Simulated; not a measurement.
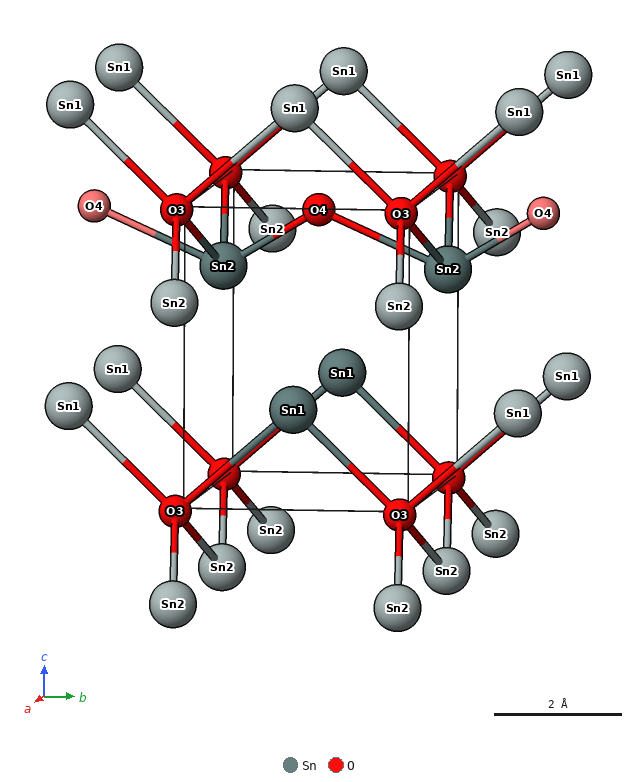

Fig. 1: The structure (ball-and-stick view of the cell of the calculation, seen slightly off an axis; neighbours outside the cell are drawn fainter; atoms are numbered from 1 in the order of the input).

## SnO: a failed or faulty run and its cure

System: SnO (P1, 4 atoms in the cell, total charge −4).
Method of run A: DFT, PBEsol, plane waves, PAW, no spin polarisation.

The structure derives from an entry of the Crystallography Open Database. Some settings of this run were made unusual or wrong on purpose. Text and figures count atoms from 1; the logs count them from 0 in places.

## Input file, run A
```yaml
crystal:
  lattice:
    - [3.8995584406, 0.0701599278, -0.0477195832]
    - [0.0701599278, 3.6642088722, 0.0373570384]
    - [-0.0596051382, 0.046661586, 4.8225905067]
  atoms:
    - { symbol: Sn, position: [0.0217831275, 0.4910359714, 0.3351315083] }
    - { symbol: Sn, position: [0.4799522131, 0.0592406471, 0.7411377808] }
    - { symbol: O, position: [-0.0125638545, -0.0399555208, -0.0123657419] }
    - { symbol: O, position: [0.5108285139, 0.4896789024, -0.0639035472] }
basis:
  ecutwfc: 420
kpoints:
  mp_grid: { grid: [12, 12, 10] }
hamiltonian:
  xc: pbesol
scf:
  occupations: { method: gaussian, width: 0.15 }
  max_iter: 60
output:
  forces: true
  eigenvalues: true
  stress: true
total_charge: -4
```

Command:
```bash
dft run input.yaml --threads 2 --pin off --max-ram 5120MiB --backend cpu --events-out ev --progress --plain --runs-dir out
```

Hardware: 2 threads of Intel Xeon (Granite Rapids), 192 GiB of memory available, shared host.

## Output, shortened to warnings, some set-up lines, iterations and results (run A)
```
Basis set: ecut = 420 eV, 1343 PW (Γ), exchange–correlation on 54×50×72 points (8 copies of the dense FFT grid, shifted against one another)
Symmetry: 1 space group operations
k-points: 724 of 1440 (time reversal used)
Initial density: superposition of atomic densities (neutral atoms scaled as one to the charged cell's electrons: chi_scale 0, normalization atom), corrected by the library's trained network
[...]
SCF iter   1: F=—  HF=-12999.292807 eV  |F-HF|=—  |Δ(HF+E_count)|=         —  Δρ=3.03e-1  dr2=7.19e1  ethr=1.77e-3  ⟨swp⟩=7.4  Hψ=102672  notcnv=0
SCF iter   2: F=—  HF=-12980.792572 eV  |F-HF|=—  |Δ(HF+E_count)|=    1.85e1  Δρ=1.23e-1  dr2=1.76e1  ethr=1.77e-3  ⟨swp⟩=4.0  Hψ=66207  notcnv=0  defer=219
SCF iter   3: F=—  HF=-12975.373473 eV  |F-HF|=—  |Δ(HF+E_count)|=    5.42e0  Δρ=3.54e-2  dr2=2.30e0  ethr=1.77e-3  ⟨swp⟩=4.4  Hψ=50989  notcnv=0  defer=165
SCF iter   4: F=—  HF=-12974.568514 eV  |F-HF|=—  |Δ(HF+E_count)|=   8.05e-1  Δρ=9.90e-3  dr2=1.40e-1  ethr=1.77e-3  ⟨swp⟩=3.6  Hψ=47627  notcnv=0  defer=114
SCF iter   5: F=—  HF=-12974.536980 eV  |F-HF|=—  |Δ(HF+E_count)|=   3.15e-2  Δρ=3.43e-3  dr2=1.12e-2  ethr=3.18e-4  ⟨swp⟩=2.2  Hψ=23927  notcnv=0  defer=112
SCF iter   6: F=—  HF=-12974.535628 eV  |F-HF|=—  |Δ(HF+E_count)|=   1.35e-3  Δρ=8.91e-4  dr2=7.84e-4  ethr=2.55e-5  ⟨swp⟩=2.8  Hψ=32086  notcnv=0  defer=99
SCF iter   7: F=—  HF=-12974.535520 eV  |F-HF|=—  |Δ(HF+E_count)|=   1.08e-4  Δρ=2.58e-4  dr2=6.30e-5  ethr=1.78e-6  ⟨swp⟩=2.8  Hψ=35826  notcnv=0  defer=98
SCF iter   8: F=—  HF=-12974.535472 eV  |F-HF|=—  |Δ(HF+E_count)|=   4.81e-5  Δρ=9.99e-5  dr2=1.07e-5  ethr=1.43e-7  ⟨swp⟩=2.1  Hψ=35346  notcnv=0  defer=100
SCF iter   9: F=—  HF=-12974.535470 eV  |F-HF|=—  |Δ(HF+E_count)|=   1.96e-6  Δρ=2.57e-5  dr2=6.46e-7  ethr=2.44e-8  ⟨swp⟩=2.1  Hψ=34490  notcnv=0  defer=100
SCF iter  10: F=-12974.535470 eV  HF=-12974.535470 eV  |F-HF|=2.58e-8  |Δ(HF+E_count)|=   8.11e-8  Δρ=6.92e-6  dr2=5.32e-8  ethr=2.27e-10  ⟨swp⟩=8.8  Hψ=104161  notcnv=0
SCF 1 converged in 10 iterations: F = -12974.535470 eV  dr2 = 5.32e-8
SCF converged after 10 iterations
Free energy (F): -12974.535470 eV
Harris-Foulkes:  -12974.535470 eV  (|F-HF|=2.58e-8)
Internal energy: -12974.507991 eV  (E = F + TS)
E sigma→0 (E₀):  -12974.521730 eV
Entropy (-TS):   -0.027479 eV (-6.870 meV/atom)
Fermi energy:    12.248021 eV
--- Per-component energies (eV) ---
  E_band       = -137.922179
  E_kinetic    = 787.713293
  E_local      = -2386.777199  (includes V_loc(G=0)·N_el)
  E_nonlocal   = 42.683905
  E_hartree    = 1317.428494
  E_xc         = -947.124312
  E_vxc        = -436.202873  (∫ρ·V_xc dr)
  E_paw        = -8436.870967  (= ΣΔE_a)
  E_vpaw       = -780.202162  (= ΣTr[D̂ρ^β])
  E_aug_tail   = 0.004985  (compensation charges beyond the density's cutoff)
  E_ewald      = -3352.206446
  E_core_change = 0.640255  (= ΣΔE_core)
  E_smearing   = -0.027479  (= −TS)
  E_closure    = 0.000000  (closes the sum)
  E_deformation_potential = -62.700740  (in the stress; not in F)
  Σ components = -12974.535470   (vs F -12974.535470, Δ=0.00e0)
--- Forces (eV/Å), atoms counted from 1 ---
  atom   1  Sn    -0.42970518     0.23673122     1.72391008
  atom   2  Sn     0.06350797    -3.15526275    -3.54458299
  atom   3  O      0.28407453     0.23706834    -0.34436257
  atom   4  O      0.08211455     2.68145859     2.16491250
  max |Σ_I F_I| component: 1.23e-4 eV/Å
--- Stress (GPa, compression-positive) ---
        0.168418      -0.516876       3.053478
       -0.516876      14.485215       6.907521
        3.053479       6.907524      11.968980
  P = ⅓ Tr σ = 8.8742 GPa (88.742 kbar)
```

### What should be changed in this input?

A setting was made wrong on purpose: a charge that the system can't hold (`total_charge`). So large a charge makes the cell unphysical, and its energy depends on the uniform background. The run converged all the same; its numbers are those of the faulty input and shouldn't be used.

A run of the same system that converges differs from this input as follows (lines with − go, lines with + come):
```diff
-  max_iter: 60
-total_charge: -4
```

## Output, shortened to warnings, some set-up lines, iterations and results (run B)
```
Basis set: ecut = 420 eV, 1343 PW (Γ), exchange–correlation on 54×50×72 points (8 copies of the dense FFT grid, shifted against one another)
Symmetry: 1 space group operations
k-points: 724 of 1440 (time reversal used)
Initial density: superposition of atomic densities (neutral atoms: chi_scale 0, normalization atom), corrected by the library's trained network
[...]
SCF iter   1: F=—  HF=-13019.391172 eV  |F-HF|=—  |Δ(HF+E_count)|=         —  Δρ=1.47e-2  dr2=1.40e-1  ethr=1.77e-3  ⟨swp⟩=5.9  Hψ=82518  notcnv=0
SCF iter   2: F=—  HF=-13019.365319 eV  |F-HF|=—  |Δ(HF+E_count)|=   2.59e-2  Δρ=5.40e-3  dr2=2.17e-2  ethr=3.49e-4  ⟨swp⟩=1.0  Hψ=23169  notcnv=0
SCF iter   3: F=—  HF=-13019.361319 eV  |F-HF|=—  |Δ(HF+E_count)|=   4.00e-3  Δρ=9.74e-4  dr2=6.68e-4  ethr=5.42e-5  ⟨swp⟩=2.0  Hψ=22106  notcnv=0
SCF iter   4: F=—  HF=-13019.361292 eV  |F-HF|=—  |Δ(HF+E_count)|=   2.68e-5  Δρ=2.13e-4  dr2=4.83e-5  ethr=1.67e-6  ⟨swp⟩=2.4  Hψ=26079  notcnv=0
SCF iter   5: F=—  HF=-13019.361266 eV  |F-HF|=—  |Δ(HF+E_count)|=   2.59e-5  Δρ=9.68e-5  dr2=1.40e-5  ethr=1.21e-7  ⟨swp⟩=2.4  Hψ=32054  notcnv=0
SCF iter   6: F=—  HF=-13019.361267 eV  |F-HF|=—  |Δ(HF+E_count)|=   7.23e-7  Δρ=2.59e-5  dr2=6.53e-7  ethr=3.50e-8  ⟨swp⟩=2.0  Hψ=22881  notcnv=0
SCF iter   7: F=-13019.361267 eV  HF=-13019.361267 eV  |F-HF|=1.84e-8  |Δ(HF+E_count)|=   1.15e-7  Δρ=9.05e-6  dr2=8.89e-8  ethr=2.50e-10  ⟨swp⟩=7.2  Hψ=85341  notcnv=0
SCF 1 converged in 7 iterations: F = -13019.361267 eV  dr2 = 8.89e-8
SCF converged after 7 iterations
Free energy (F): -13019.361267 eV
Harris-Foulkes:  -13019.361267 eV  (|F-HF|=1.84e-8)
Internal energy: -13019.355468 eV  (E = F + TS)
E sigma→0 (E₀):  -13019.358368 eV
Entropy (-TS):   -0.005799 eV (-1.450 meV/atom)
Fermi energy:    9.406273 eV
--- Per-component energies (eV) ---
  E_band       = -180.212038
  E_kinetic    = 719.283693
  E_local      = -2395.918252  (includes V_loc(G=0)·N_el)
  E_nonlocal   = 36.837483
  E_hartree    = 1310.190377
  E_xc         = -902.180867
  E_vxc        = -378.226249  (∫ρ·V_xc dr)
  E_paw        = -8436.006462  (= ΣΔE_a)
  E_vpaw       = -782.578094  (= ΣTr[D̂ρ^β])
  E_aug_tail   = 0.004750  (compensation charges beyond the density's cutoff)
  E_ewald      = -3352.206446
  E_core_change = 0.640255  (= ΣΔE_core)
  E_smearing   = -0.005799  (= −TS)
  E_closure    = -0.000000  (closes the sum)
  Σ components = -13019.361267   (vs F -13019.361267, Δ=0.00e0)
--- Forces (eV/Å), atoms counted from 1 ---
  atom   1  Sn    -0.48207196     0.44031358    -3.55409685
  atom   2  Sn     0.15581116    -4.15337199     0.53473041
  atom   3  O      0.48417813     0.61242852     0.70849048
  atom   4  O     -0.15789810     3.10061772     2.31100966
  max |Σ_I F_I| component: 1.34e-4 eV/Å
--- Stress (GPa, compression-positive) ---
       -3.307970      -2.242883       1.738896
       -2.242883       6.560108       7.500096
        1.738895       7.500101     -11.821380
  P = ⅓ Tr σ = -2.8564 GPa (-28.564 kbar)
```

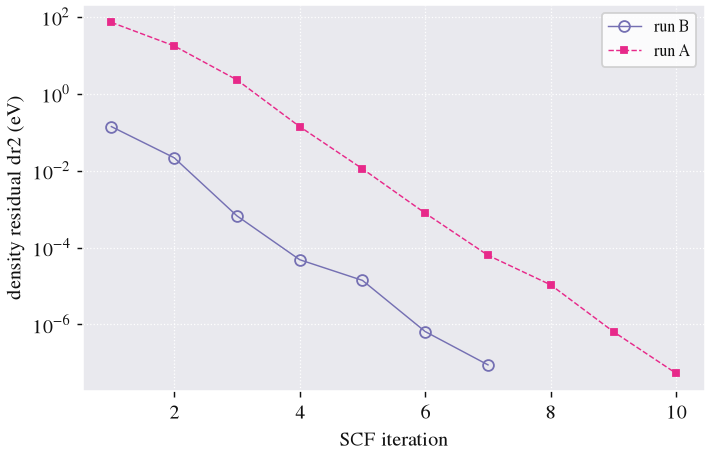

Fig. 2: Convergence of the two runs: density residual dr2 against the SCF iteration. Run B takes 7 iterations in all, and run A takes 10.

## The two runs side by side

| quantity | run A | run B |
| --- | --- | --- |
| outcome | converged | converged |
| free energy per atom (eV) | −3243.6339 | −3254.8403 |
| energy per atom, smearing taken to zero (eV) | −3243.6304 | −3254.8396 |
| gap on the mesh (eV) | 0.00 | 0.00 |
| pressure (GPa) | 8.87 | −2.86 |
| largest force (eV/Å) | 4.746 | 4.191 |
| SCF iterations | 10 | 7 |
| irreducible k-points | 724 | 724 |
| plane waves at Γ | 1343 | 1343 |
| wall time (shared host) | 43 s | 26 s |

The total energies belong to different systems, so their difference says nothing on which is more stable or more accurate. The pressure goes from 8.87 to −2.86 GPa. The largest force goes from 4.746 to 4.191 eV/Å. A charged cell is computed with a uniform neutralising background, so its energy and pressure depend on the cell and aren't those of a real crystal. The SCF takes 7 iterations against 10. On the same kind of shared host run B took about 0.61 times as long.
